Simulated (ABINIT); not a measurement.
## Geometry relaxation, with input and output: VRu (part 3 of 3)

The same run, continued: VRu (Pm-3m, 2 atoms in the cell); Kohn-Sham DFT of a periodic cell, PBEsol, PseudoDojo NC SR PBEsol v0.4.1 standard, spin-polarised (ABINIT 10.8.3); cutoff 1142.88 eV, 7×7×7 k-mesh, fermi-dirac of 0.05 eV, collinear spins. The structure derives from an entry of the Crystallography Open Database.

Geometry of the input (Å; fractional positions):
```
2.9900  0.0000  0.0000
0.0000  2.9900  0.0000
0.0000  0.0000  2.9900
Ru 0.0000  0.0000  0.0000
V  0.5000  0.5000  0.5000
```

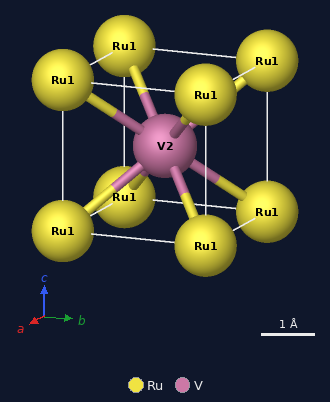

Fig. 1: The input geometry (ball-and-stick view of the cell of the calculation, seen slightly off an axis; atoms are numbered from 1 in the order of the input). An atom can appear more than once, as a periodic image.

## Key numbers

```tsv
quantity	value
outcome	converged
space group (tolerance 0.01 Å)	Pm-3m (221)
electrons treated	29
free energy	−4755.5896 eV
Fermi energy	16.240 eV
gap on the k-point mesh	none (metallic)
net moment of the cell	0.00 μB
pressure	0.00 GPa
final volume	26.23 Å³
largest force (length of the vector) at the end	under 0.001 eV/Å
final cell	a = 2.971 Å, b = 2.971 Å, c = 2.971 Å, α = 90.00°, β = 90.00°, γ = 90.00°
wall time	2.8 min (CPU time 11 min)
peak memory	0.36 GiB
```

Hardware used: 4 MPI ranks of Arm Neoverse N1. The host was shared with other jobs.
